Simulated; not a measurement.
Consider Mn3CuN.

Space group Pm-3m; spin-polarised. Net moment 7.3 μB in the 5-atom cell of the calculation; other magnetic orders weren't tried. The cell comes from a database of computed structures, not from a measurement.

Input file:

```
crystal:
  lattice:
    - [3.828847, 0.0, 0.0]
    - [0.0, 3.828847, 0.0]
    - [0.0, 0.0, 3.828847]
  atoms:
    - { symbol: Mn, position: [0.0, 0.5, 0.5], spin: 4.0 }
    - { symbol: Mn, position: [0.5, 0.5, 0.0], spin: 4.0 }
    - { symbol: Mn, position: [0.5, 0.0, 0.5], spin: 4.0 }
    - { symbol: Cu, position: [0.0, 0.0, 0.0] }
    - { symbol: "N", position: [0.5, 0.5, 0.5] }
magnetization:
  spin_polarized: true
basis:
  ecutwfc: 420
  fft_grid_basis: typed
kpoints:
  mp_grid: { grid: [8, 8, 8] }
hamiltonian:
  xc: pbe
  pseudopotentials: { kind: paw }
scf:
  occupations: { method: gaussian, width: 0.05 }
output:
  forces: true
  stress: true
  eigenvalues: true
  bader: true
  write_density: true
  volumetric_format: npy
  populations: true
  elf: true
```

Command:

```sh
dft run input.yaml --threads 2 --pin off --max-ram 4096MiB --backend cpu --events-out ev --progress --plain --runs-dir out
```

The picture shows the conventional cell (a = 3.83 Å, b = 3.83 Å, c = 3.83 Å, α = 90.00°, β = 90.00°, γ = 90.00°).

These are results of DFT PBE, scalar-relativistic, plane waves, PAW, not measurements.

Q: How does the converged density differ from a superposition of free atoms?

A: Mn–N (1.91 Å): Δρ is +0.04 e/Å³ at the midpoint (close to a masked core, so read it with care). Mn–Mn (2.71 Å): Δρ is −0.005 e/Å³ at the midpoint. Cu–Mn (2.71 Å): Δρ is +0.017 e/Å³ at the midpoint. Over the whole cell, outside the masked cores, the largest gain lies at the edge of the masked core of N, and the largest loss lies at the edge of the masked cores of Mn and Cu. The rearranged charge, half the integral of |Δρ|, is about 0.13 e an atom. Bader charges: Mn +0.65, Cu −0.40 and N −1.54 e.

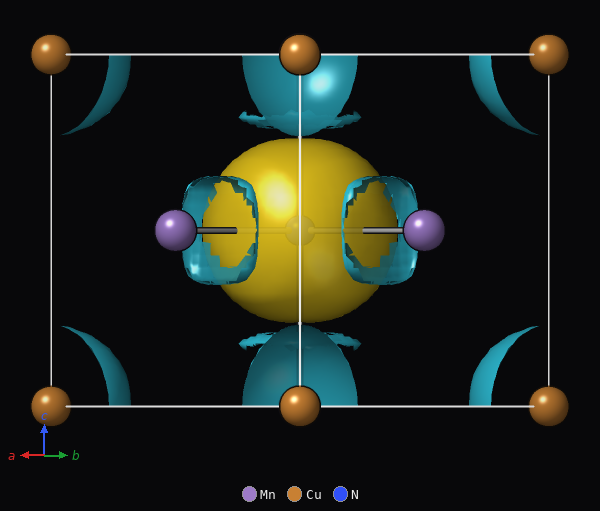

Computed deformation density: yellow surfaces at +0.02 and cyan ones at −0.02 e/Å³, in the conventional cell seen along [110] (the regions close to the nuclei are left out).

Cores are masked to 0.9 Å (Mn), 0.9 Å (Cu) and 0.6 Å (N).

Core electrons are frozen (PAW), so the fields are smoothed inside the atomic spheres.

Timing: the run behind this (5 atoms in its input) took 62 s of wall time on 2 threads of Arm Neoverse N1, with a peak memory of 0.5 GiB. The host was shared, so the time is rough. The program was a development build.
